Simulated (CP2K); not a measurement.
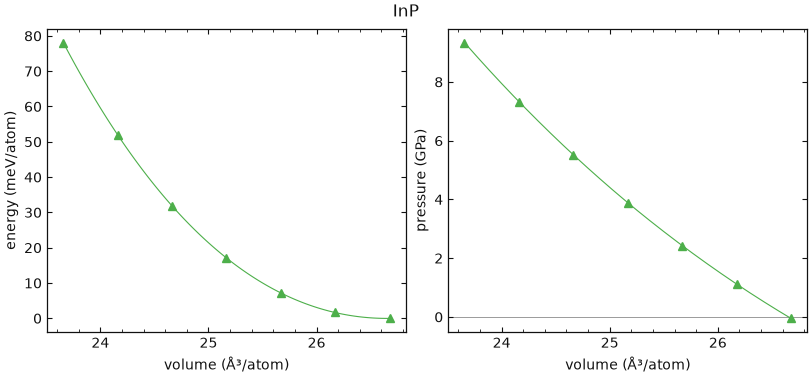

Plotted: energy and pressure against volume for InP, space group F-43m (No. 216).

Cell as given: a = 4.144 Å, b = 4.144 Å, c = 4.144 Å, α = 60.00°, β = 60.00°, γ = 60.00°; 2 atoms.

Calculation (CP2K 2026.2): DFT in Gaussian orbitals with a plane-wave density, no spin polarisation; energies at scaled volumes of the given cell, shape and fractions fixed, counted from the fit's minimum, third-order Birch-Murnaghan fit. Level: PBE.

```csv
setting,value
k mesh,8×8×8
occupations,Fermi–Dirac
smearing width,0.05 eV
potentials,GTH PBE with UZH TZVP basis
density cutoff,6123 eV
program settings,"ngrids 4, rel cutoff ry 60, cutoff ry 450, basis sets In TZVP-MOLOPT-PBE-GTH-q13, basis sets P TZVP-MOLOPT-PBE-GTH-q5"
```

Q: Give the fitted equation-of-state parameters.

A: A third-order Birch–Murnaghan fit gives V0 = 26.65 Å³/atom, B0 = 59.6 GPa and B′ = 4.6.

Q: What does the pressure do across the range?

A: It falls from 9.34 GPa at volume 23.66 Å³/atom to −0.05 GPa at 26.68 Å³/atom.

Note: the fit and the printed pressures may not fully agree, or the minimum may lie near the end of the range.

Timing: the PBE equation of state behind this (2 atoms in its input) took 5.9 min (wall time) on one thread of Arm Neoverse V1. The host was shared, so the time is rough.
